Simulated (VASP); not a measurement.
Geometry relaxation, with input and output: Ge (part 1 of 2)

- system: Ge (P6₃/mmc, 4 atoms in the cell)
- method: Kohn-Sham DFT of a periodic cell, r2SCAN, VASP PAW PBE potentials, recommended, no spin polarisation (VASP 6.6.1)

The structure derives from a Materials Project entry.

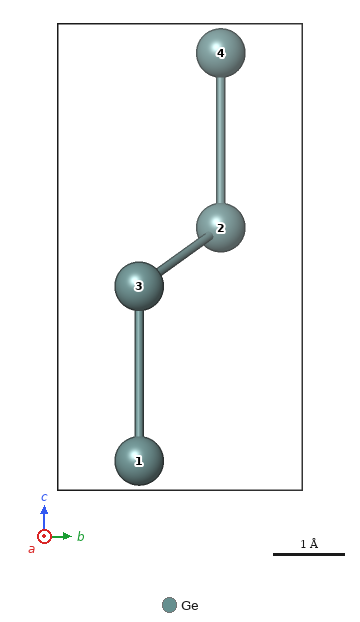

Fig. 1: The starting structure (ball-and-stick view of the cell of the calculation, along the a axis; atoms are numbered from 1 in the order of the input).

**INCAR**
```
SYSTEM = Ge
  PREC = Accurate
  ENCUT = 600
  EDIFF = 1E-6
  ISMEAR = 0
  SIGMA = 0.03
  LREAL = .False.
  LASPH = .True.
  NELM = 80
  ALGO = Normal
  ISIF = 3
  LWAVE = .False.
  LCHARG = .False.
  METAGGA = R2SCAN
  LMIXTAU = .True.
  IBRION = 2
  NSW = 90
  EDIFFG = -0.01
```

**KPOINTS**
```
regular mesh
0
Gamma
  12 12 5
  0 0 0
```

**POSCAR**
```
Ge
1.0
    3.9975858400      0.0000000000      0.0000000000
   -1.9987929200      3.4620108900      0.0000000000
    0.0000000000      0.0000000000      6.5993779500
Ge
4
Direct
    0.6666666700      0.3333333300      0.0629012500
    0.3333333300      0.6666666700      0.5629012500
    0.6666666700      0.3333333300      0.4370987500
    0.3333333300      0.6666666700      0.9370987500
```

Launch command:
```bash
cat potpaw_PBE.64/Ge_d/POTCAR > POTCAR
mpirun -np 1 vasp_std > vasp.out
```

**OSZICAR**
```
N       E                     dE             d eps       ncg     rms          rms(c)
DAV:   1     0.474142370143E+03    0.47414E+03   -0.32175E+04  4268   0.520E+03
DAV:   2     0.265153438562E+02   -0.44763E+03   -0.44055E+03  3762   0.904E+02
DAV:   3    -0.562941422428E+02   -0.82809E+02   -0.81995E+02  4316   0.230E+02
DAV:   4    -0.607106556195E+02   -0.44165E+01   -0.44069E+01  4262   0.630E+01
DAV:   5    -0.608091863179E+02   -0.98531E-01   -0.98492E-01  4388   0.104E+01    0.473E+00
DAV:   6    -0.579724042789E+02    0.28368E+01   -0.65233E-01  4186   0.123E+01    0.261E+00
DAV:   7    -0.524155668743E+02    0.55568E+01   -0.86937E-01  3881   0.735E+00    0.813E-01
DAV:   8    -0.542140673330E+02   -0.17985E+01   -0.32587E-01  3868   0.404E+00    0.530E-01
DAV:   9    -0.551248580017E+02   -0.91079E+00   -0.30067E-01  3871   0.269E+00    0.310E-01
DAV:  10    -0.554130345420E+02   -0.28818E+00   -0.16689E-01  4042   0.292E+00    0.186E-01
DAV:  11    -0.554123531033E+02    0.68144E-03   -0.38989E-03  4483   0.526E-01    0.185E-01
DAV:  12    -0.554062208075E+02    0.61323E-02   -0.49381E-04  4423   0.152E-01    0.183E-01
DAV:  13    -0.554159961879E+02   -0.97754E-02   -0.78787E-04  3851   0.248E-01    0.151E-01
DAV:  14    -0.554169996560E+02   -0.10035E-02   -0.13998E-02  3772   0.888E-01    0.265E-01
DAV:  15    -0.554186096008E+02   -0.16099E-02   -0.70323E-04  4201   0.188E-01    0.229E-01
DAV:  16    -0.554192727682E+02   -0.66317E-03   -0.47792E-05  4284   0.624E-02    0.190E-01
DAV:  17    -0.554191013460E+02    0.17142E-03   -0.40506E-04  4601   0.129E-01    0.818E-02
DAV:  18    -0.554185200811E+02    0.58126E-03   -0.17534E-04  5110   0.995E-02    0.253E-02
DAV:  19    -0.554210308754E+02   -0.25108E-02   -0.54595E-04  3772   0.140E-01    0.107E-02
DAV:  20    -0.554212111186E+02   -0.18024E-03   -0.90266E-05  3896   0.585E-02    0.124E-02
DAV:  21    -0.554212251200E+02   -0.14001E-04   -0.82497E-06  2916   0.251E-02    0.820E-03
DAV:  22    -0.554212298594E+02   -0.47394E-05   -0.27156E-06  3154   0.123E-02    0.508E-03
DAV:  23    -0.554212413287E+02   -0.11469E-04   -0.57926E-06  2886   0.156E-02    0.210E-03
DAV:  24    -0.554212398709E+02    0.14578E-05   -0.82325E-07  2401   0.563E-03    0.292E-03
DAV:  25    -0.554212392518E+02    0.61911E-06   -0.52909E-07  1962   0.394E-03
   1 F= -.55421239E+02 E0= -.55421229E+02  d E =-.554212E+02
       N       E                     dE             d eps       ncg     rms          rms(c)
DAV:   1    -0.554214759092E+02   -0.23604E-03   -0.41040E-03  4307   0.508E-01    0.890E-02
DAV:   2    -0.554213399276E+02    0.13598E-03   -0.39707E-04  4410   0.390E-01    0.560E-02
DAV:   3    -0.554212461752E+02    0.93752E-04   -0.19651E-04  5038   0.226E-01    0.641E-03
DAV:   4    -0.554212534339E+02   -0.72586E-05   -0.72460E-05  3845   0.992E-02    0.455E-03
DAV:   5    -0.554212517919E+02    0.16419E-05   -0.36069E-06  3186   0.187E-02    0.205E-03
DAV:   6    -0.554212530207E+02   -0.12288E-05   -0.22748E-06  2988   0.102E-02    0.574E-04
DAV:   7    -0.554212533615E+02   -0.34079E-06   -0.36755E-07  1966   0.499E-03
   2 F= -.55421253E+02 E0= -.55421246E+02  d E =-.141097E-04
```

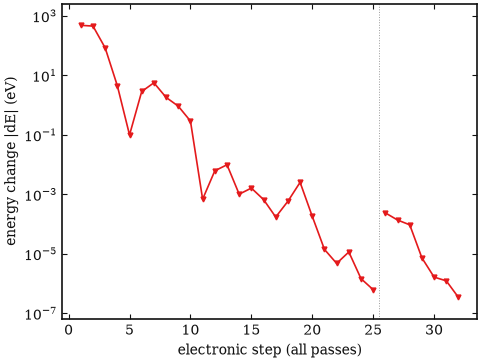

Fig. 2: Convergence of the self-consistent field: energy change |dE| against the electronic step. Each stretch between dotted lines is the SCF of one geometry step of a relaxation. The 2 ionic steps take 7 to 25 electronic steps each. The density is held fixed in the first few steps, and dE rises again when its update begins.

**Parts of OUTCAR**
```
SYSTEM = Ge
   PREC = Accurate
   ENCUT = 600
   EDIFF = 1E-6
   ISMEAR = 0
   LREAL = .False.
   LASPH = .True.
   NELM = 80
   ISIF = 3
   METAGGA = R2SCAN
   IBRION = 2
   NSW = 90
   EDIFFG = -0.01

 ion  position               nearest neighbor table
   1  0.667  0.333  0.063-   4 2.45   4 2.45   4 2.45   3 2.47
   2  0.333  0.667  0.563-   3 2.45   3 2.45   3 2.45   4 2.47
   3  0.667  0.333  0.437-   2 2.45   2 2.45   2 2.45   1 2.47
   4  0.333  0.667  0.937-   1 2.45   1 2.45   1 2.45   2 2.47

  LATTYP: Found a hexagonal cell.
 ALAT       =     3.9975858400
 C/A-ratio  =     1.6508408360

  Lattice vectors:

 A1 = (   3.9975858400,   0.0000000000,   0.0000000000)
 A2 = (  -1.9987929200,   3.4620108900,   0.0000000000)
 A3 = (   0.0000000000,   0.0000000000,   6.5993779500)

Analysis of symmetry for initial positions (statically):
=====================================================================
 Subroutine PRICEL returns:
 Original cell was already a primitive cell.

 Routine SETGRP: Setting up the symmetry group for a
 hexagonal supercell.

 Subroutine GETGRP returns: Found 24 space group operations
 (whereof 12 operations were pure point group operations)
 out of a pool of 24 trial point group operations.

The static configuration has the point symmetry D_3d.
 The point group associated with its full space group is D_6h.

Analysis of symmetry for dynamics (positions and initial velocities):
=====================================================================
 Subroutine PRICEL returns:
 Original cell was already a primitive cell.

 Routine SETGRP: Setting up the symmetry group for a
 hexagonal supercell.

 Subroutine GETGRP returns: Found 24 space group operations
 (whereof 12 operations were pure point group operations)
 out of a pool of 24 trial point group operations.

The dynamic configuration has the point symmetry D_3d.
 The point group associated with its full space group is D_6h.

 Subroutine INISYM returns: Found 24 space group operations
 (whereof 12 operations are pure point group operations),
 and found     1 'primitive' translations

----------------------------------------------------------------------------------------

                                     Primitive cell

  volume of cell :      91.3333

  direct lattice vectors                    reciprocal lattice vectors
     3.997585840  0.000000000  0.000000000     0.250150976  0.144424733  0.000000000
    -1.998792920  3.462010890  0.000000000     0.000000000  0.288849467  0.000000000
     0.000000000  0.000000000  6.599377950     0.000000000  0.000000000  0.151529433

  length of vectors
     3.997585840  3.997585839  6.599377950     0.288849467  0.288849467  0.151529433

  position of ions in fractional coordinates (direct lattice)
     0.666666670  0.333333330  0.062901250
     0.333333330  0.666666670  0.562901250
     0.666666670  0.333333330  0.437098750
     0.333333330  0.666666670  0.937098750

  ion indices of the primitive-cell ions
   primitive index   ion index
                 1           1
                 2           2
                 3           3
                 4           4

----------------------------------------------------------------------------------------

 KPOINTS: regular mesh

Automatic generation of k-mesh.
 Grid dimensions read from file:
 generate k-points for:   12   12    5

 Generating k-lattice:

  Cartesian coordinates                     Fractional coordinates (reciprocal lattice)
     0.020845915  0.012035394  0.000000000     0.083333333  0.000000000  0.000000000
     0.000000000  0.024070789  0.000000000     0.000000000  0.083333333  0.000000000
     0.000000000  0.000000000  0.030305887     0.000000000  0.000000000  0.200000000

  Length of vectors
     0.024070789  0.024070789  0.030305887

  Shift w.r.t. Gamma in fractional coordinates (k-lattice)
     0.000000000  0.000000000  0.000000000

 Subroutine IBZKPT returns following result:
 ===========================================

 Found     57 irreducible k-points:

 Following reciprocal coordinates:
            Coordinates               Weight
  0.000000  0.000000  0.000000      1.000000
  0.083333  0.000000  0.000000      6.000000
  0.166667  0.000000  0.000000      6.000000
  0.250000  0.000000  0.000000      6.000000
  0.333333  0.000000  0.000000      6.000000
  0.416667  0.000000  0.000000      6.000000
  0.500000  0.000000  0.000000      3.000000
  0.083333  0.083333  0.000000      6.000000
  0.166667  0.083333  0.000000     12.000000
  0.250000  0.083333  0.000000     12.000000
  0.333333  0.083333  0.000000     12.000000
  0.416667  0.083333  0.000000     12.000000
  0.166667  0.166667  0.000000      6.000000
  0.250000  0.166667  0.000000     12.000000
  0.333333  0.166667  0.000000     12.000000
  0.416667  0.166667  0.000000      6.000000
  0.250000  0.250000  0.000000      6.000000
  0.333333  0.250000  0.000000     12.000000
  0.333333  0.333333  0.000000      2.000000
  0.000000  0.000000  0.200000      2.000000
  0.083333  0.000000  0.200000     12.000000
  0.166667  0.000000  0.200000     12.000000
  0.250000  0.000000  0.200000     12.000000
  0.333333  0.000000  0.200000     12.000000
 [... further k-points ...]
   k-points           NKPTS =     57   k-points in BZ     NKDIM =     57   number of bands    NBANDS=     33
   number of dos      NEDOS =    301   number of ions     NIONS =      4
   total plane-waves  NPLWV =  55296
   dimension x,y,z NGX =    32 NGY =   32 NGZ =   54
   dimension x,y,z NGXF=    64 NGYF=   64 NGZF=  108
   ions per type =               4
   NGX,Y,Z   is equivalent  to a cutoff of  13.31, 13.31, 13.60 a.u.
   NGXF,Y,Z  is equivalent  to a cutoff of  26.62, 26.62, 27.21 a.u.
 SYSTEM =  Ge
   PREC   = accura    normal or accurate (medium, high low for compatibility)
   ISTART =      0    job   : 0-new  1-cont  2-samecut
   ICHARG =      2    charge: 1-file 2-atom 10-const
   ISPIN  =      1    spin polarized calculation?
   LNONCOLLINEAR =      F non collinear calculations
   LSORBIT =      F    spin-orbit coupling
   LASPH  =      T    aspherical Exc in radial PAW
   ENCUT  =  600.0 eV  44.10 Ry    6.64 a.u.   7.98  7.98 13.18*2*pi/ulx,y,z
   NELM   =     80;   NELMIN=  2; NELMDL= -5     # of ELM steps
   EDIFF  = 0.1E-05   stopping-criterion for ELM
   LREAL  =      F    real-space projection
   EDIFFG = -.1E-01   stopping-criterion for IOM
   NSW    =     90    number of steps for IOM
   IBRION =      2    ionic relax: 0-MD 1-quasi-New 2-CG
   NFREE  =      1    steps in history (QN), initial steepest desc. (CG)
   ISIF   =      3    stress and relaxation
   ISYM   =      2    0-nonsym 1-usesym 2-fastsym
   POTIM  = 0.5000    time-step for ionic-motion
   TEBEG  =    0.0;   TEEND  =   0.0 temperature during run
   PSTRESS=    0.0 pullay stress
   NELECT =      56.0000    total number of electrons
   NUPDOWN=      -1.0000    fix difference up-down
   EMIN   =  10.00;   EMAX   =-10.00  energy-range for DOS
   EFERMI =   0.00;   METHOD = LEGACY
   ISMEAR =     0;   SIGMA  =   0.03  broadening in eV -4-tet -1-fermi 0-gaus
   EFERMI_NEDOS =   21; number of points for ismear=-14 and -15
   IALGO  =     38    algorithm
   IMIX   =      4    mixing-type and parameters
     AMIX     =   0.40;   BMIX     =  1.00
     AMIX_MAG =   1.60;   BMIX_MAG =  1.00
  volume/ion in A,a.u.               =      22.83       154.09
  Fermi-wavevector in a.u.,A,eV,Ry     =   1.390789  2.628209 26.317650  1.934293
  Thomas-Fermi vector in A             =   2.514690
   LORBIT       =      0    0 simple, 1 ext, 2 COOP (PROOUT), +10 PAW based schemes
   METAGGA = R2SCAN    functional components
   LHFCALC =     F    Hartree Fock is set to
   AEXX    =    0.0000 exact exchange contribution
   IVDW    =     0    specifies the selected vdW correction
   LEPSILON=     F    determine dielectric tensor
   LRPA    =     F    only Hartree local field effects (RPA)
 conjugate gradient relaxation of ions
 non-spin polarized calculation
 Gauss-broadening in eV      SIGMA  =   0.03
  energy-cutoff  :      600.00
  volume of cell :       91.33
 maximum number of plane-waves:      3072
 NGX is ok and might be reduce to    32
   NGX = 15   NGY = 15   NGZ = 27

--------------------------------------- Ionic step        1  -------------------------------------------

 number of electron      55.9999987 magnetization

 Free energy of the ion-electron system (eV)
  ---------------------------------------------------
  ext. energy  EPLUGINS =         0.00000000
  ---------------------------------------------------
  free energy    TOTEN  =       -55.42123925 eV

  energy without entropy =      -55.42121896  energy(sigma->0) =      -55.42122911

------------------------ aborting loop because EDIFF is reached ----------------------------------------
```

Timing: the r2SCAN cell relaxation behind this (4 atoms in its input) took 19 min (wall time) on one MPI rank of Intel Xeon Platinum 8175M (Skylake/Cascade Lake). The host was shared with other jobs, which can slow a run.
